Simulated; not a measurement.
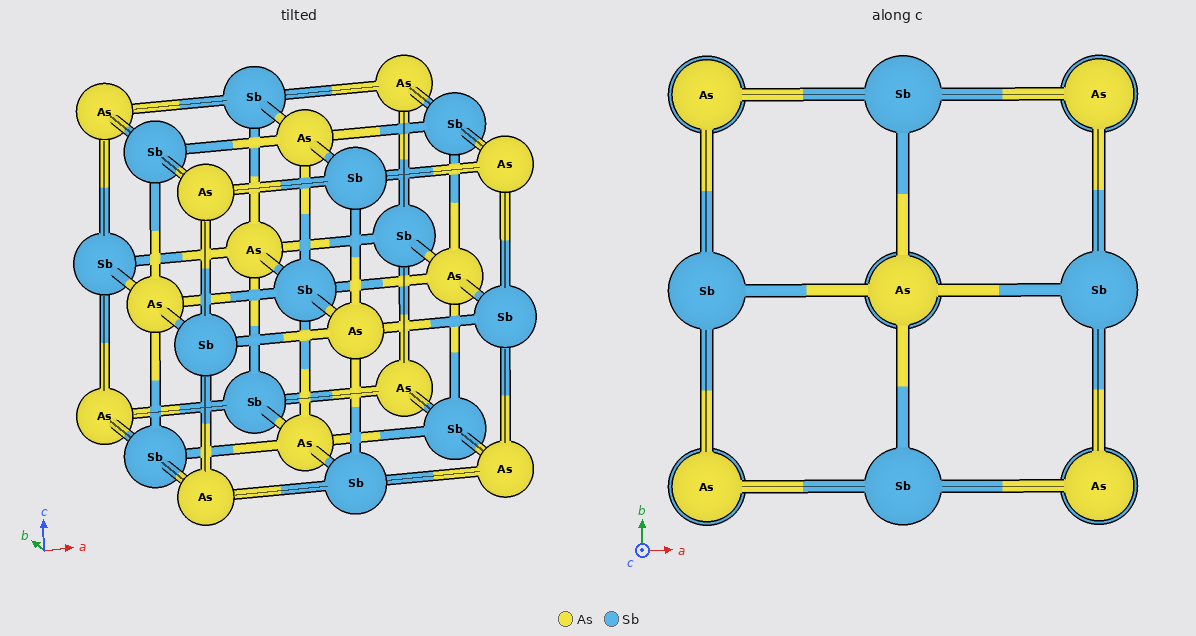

A ball-and-stick rendering, viewed slightly off an axis and along the c axis. Atoms at the boundary of the drawn cell (a repeat of the simulation cell) (the box) are drawn once for each face, edge or corner they touch. Cell: a = 5.80 Å, b = 5.80 Å, c = 5.80 Å, α = 89.87°, β = 89.87°, γ = 89.87°.

The cell started as a structure as deposited in the Crystallography Open Database. Earlier steps of the study, as a rule a relaxation of our own, may have changed the cell and positions, so they can lie some per cent off the listed ones. It went into a calculation with the program.

> Characterise what is shown.

The formula is SbAs. Strictly the space group is R-3m (No. 166, within 0.01 Å). It is a distorted form of a face-centred cubic structure, space group Fm-3m (No. 225) within 0.25 Å: rock salt (NaCl type). Counting shared atoms by their share gives 4 Sb, 4 As, or 8 atoms. Each As atom has six Sb in an octahedral arrangement at about 2.9 Å around it. The coordination shell of Sb holds six As in an octahedral arrangement at about 2.9 Å. The bonds build a three-dimensional framework.

Method used: DFT r2SCAN, scalar-relativistic, plane waves, PAW. It ran with a kinetic-energy cutoff of 500 eV, k-points about 0.16 Å⁻¹ apart, Gaussian smearing of 0.1 eV, no spin polarisation.

> What is the band gap, if any?

No gap: in this calculation bands cross the Fermi level.

> Give the Bader charge of each element.

Sb +0.47 e; As -0.47 e.

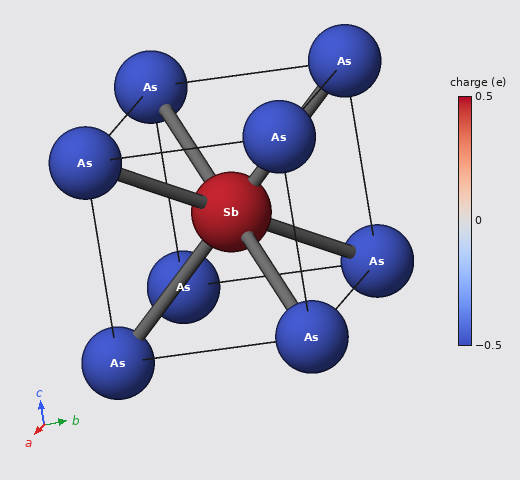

The atoms coloured by those charges. The run's cell of 2 atoms is drawn in a reduced setting, so axes and origin can differ from the first picture.

> Do the forces and the stress vanish for this geometry?

Yes. All forces vanish to within 0.01 eV/Å. The pressure is 0.0 GPa, close to zero.

Run time: a run of the r2SCAN single point behind this (2 atoms in its input) took 70 s of wall time on one thread of Arm Neoverse V2, with a peak memory of 0.74 GiB. Launch command: `dft run input.yaml --threads 1 --pin off --max-ram 2560MiB --backend cpu --events-out ev --progress --plain --runs-dir out`. The host was shared, and the program was a development build.
